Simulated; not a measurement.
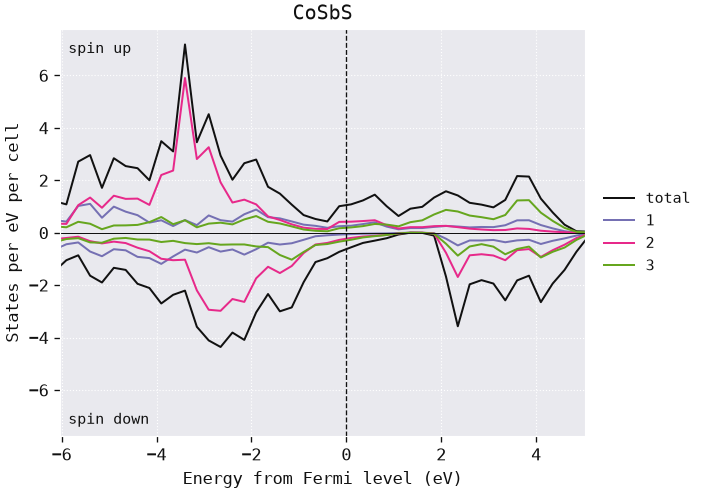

Density of states. Energies are counted from the Fermi level. The partial curves are projected on Löwdin-orthogonalised atomic shells. Spin-down states are drawn negative.

Calculation on CoSbS, space group Pmn2_1 (No. 31), 6 atoms in the cell.

DFT with r2SCAN, PAW plane waves, Ueff = 4.59 eV on Co d, spin-polarised, 4×4×6 k mesh.

Q: The numbered curves are projections. Which is which? The candidates: Co 3d, S 3p, Sb 5p.

A: 1 is S 3p; 2 is Co 3d; 3 is Sb 5p.

Q: What is the density of states at the Fermi level?

A: It is a metal. The density of states at the Fermi level is about 1.7 per eV and cell (mean within 0.25 eV), or 0.28 per atom.

This magnetic state lies 13 meV an atom above the lowest one found. The cell is at 10 GPa in this functional.

The run behind this (6 atoms in its input) took 5.3 min (wall time) on one thread (processor not recorded). The program was a development build.
